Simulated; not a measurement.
## Electronic structure of SnS in real space

Input file:

```
crystal:
  lattice:
    - [2.0314122849, 1.1728364295, 3.316566877]
    - [-2.0314122849, 1.1728364295, 3.316566877]
    - [0.0, -2.345672859, 3.3165668771]
  atoms:
    - { symbol: Sn, position: [1.0095333951, 1.0095333951, 1.0095333951] }
    - { symbol: S, position: [0.5114666049, 0.5114666049, 0.5114666049] }
basis:
  ecutwfc: 420
kpoints:
  mp_grid: { grid: [12, 12, 12] }
hamiltonian:
  xc: pbesol
scf:
  occupations: { method: gaussian, width: 0.01 }
output:
  forces: true
  stress: true
  eigenvalues: true
  write_density: true
  write_potential: true
  elf: true
  volumetric_format: npy
relax:
  adjacent_minimum: "off"
  f_tol: 0.01
  max_steps: 60
  cell: { stress_tol: 0.1 }
```

Launched as:

```sh
dft run input.yaml --threads 1 --pin off --max-ram 2560MiB --backend cpu --events-out ev --progress --plain --runs-dir out
```

Below, planes, directions and counts refer to the conventional cell (a = 4.06 Å, b = 4.06 Å, c = 9.95 Å, α = 90.00°, β = 90.00°, γ = 120.00°).

The fields are those of the relaxed geometry.

Space group R3m; a cell that goes back to a database of computed crystals (as listed there, or changed since), not necessarily the ambient phase.

Theory: DFT PBEsol, scalar-relativistic, plane waves, PAW.

Core electrons are frozen (PAW), and the valence fields are smoothed inside the atomic spheres.

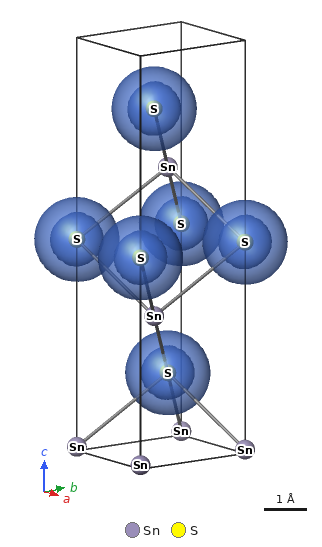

Figure 1. Isosurface of the electron localisation function at 0.8 (blue), seen slightly off an axis. Core shells and regions of very low density are left out. Sticks mark near contacts.

> Identify the bonds, lone pairs and shells in this picture.

The ELF exceeds this value in three regions wrapped around S (the valence shell of each), counted in one cell of 6 atoms. Any copies at cell faces, edges or corners count once. Profiles from the grid: Sn–S (2.86 Å): the ELF peaks at about 0.85 in the valence shell of S, 0.8 Å from its nucleus, and drops to about 0.30 between the two atoms.

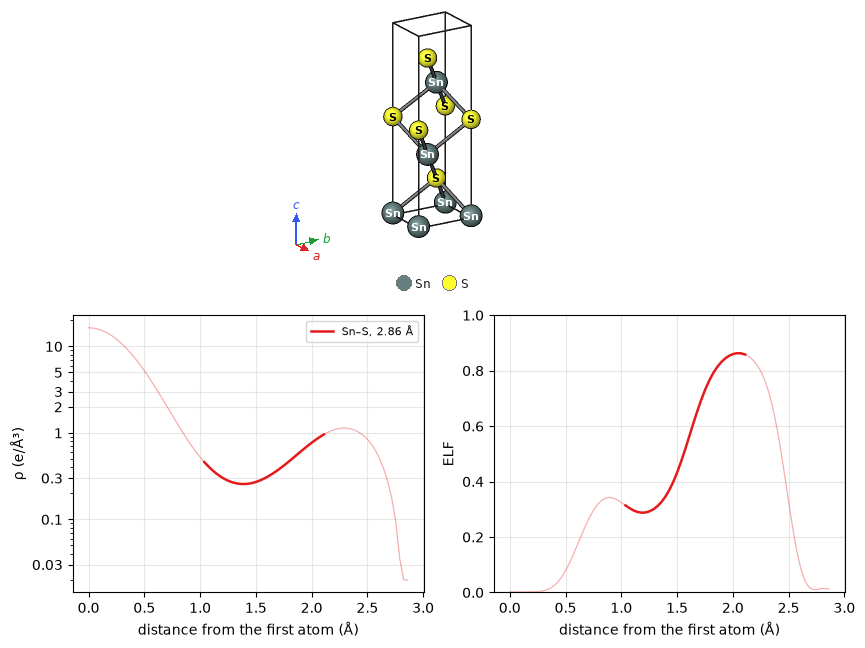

Figure 2. Valence pseudo-density and ELF along straight lines between neighbouring atoms. Thin, pale parts lie inside the atomic spheres. The structure is drawn too.

> What can be read from the curves?

Sn–S (2.86 Å): the density is about 0.26 e/Å³ at the midpoint; the ELF peaks at about 0.85 in the valence shell of S, 0.8 Å from its nucleus, and drops to about 0.30 between the two atoms.

> Does the calculation make it a metal, or give it a gap?

It is gapped, with a Kohn–Sham gap of 0.26 eV at the computed k-points (the band edges may lie off the mesh, which would make the gap smaller).

Run time: the PBEsol cell relaxation behind this (2 atoms in its input) took 12 s of wall time on one thread of AMD EPYC 9R45 (Zen 5), with a peak memory of 0.51 GiB. The host was shared, so the time is rough. The program was a development build.
